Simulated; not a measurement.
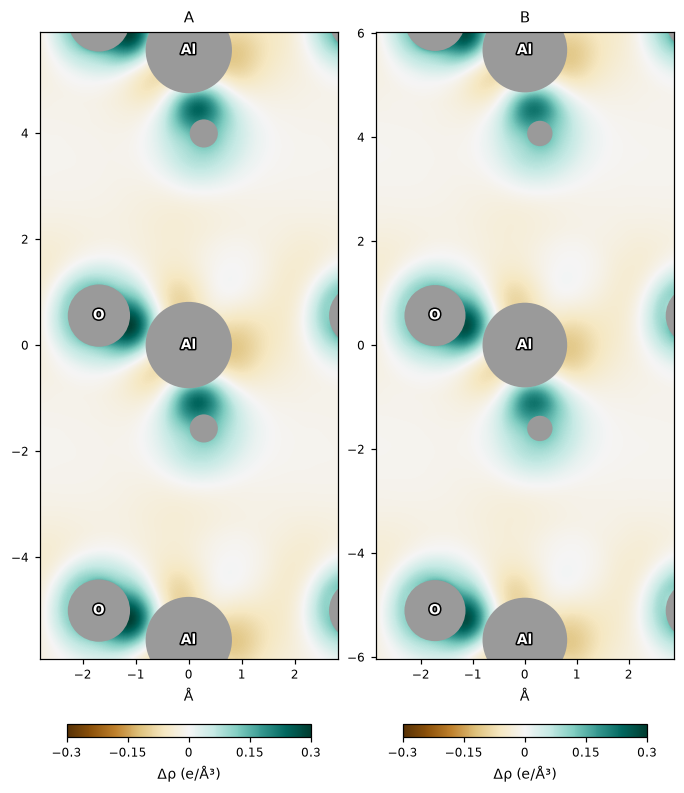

Al₂O₃: deformation density on the (110) plane of the conventional cell at two volumes, with the same fractional coordinates and one colour scale. Grey discs cover the cores. Panel B has 106 % of the volume of panel A.

Space group Cmc2_1. This isn't the usual form at ambient conditions. The cell comes from a database of computed structures, not from a measurement.

The calculation used DFT LDA, scalar-relativistic, plane waves, PAW.

Q: What changes between the database cell and the scaled one?

A: The pressure is −2 GPa in A and −10 GPa in B.
Bader charges in A: Al +2.51 and O −1.67 e; in B: Al +2.50 and O −1.67 e.
The rearranged charge is 0.31 e an atom in A and 0.31 e in B.
The scaled cell isn't relaxed: forces reach 0.5 eV/Å.

Two timed runs behind this (inputs of 10 atoms) took 39 s of wall time each, on 2 threads of AMD EPYC 9R45 (Zen 5). The hosts were shared with other jobs. The program was a development build.
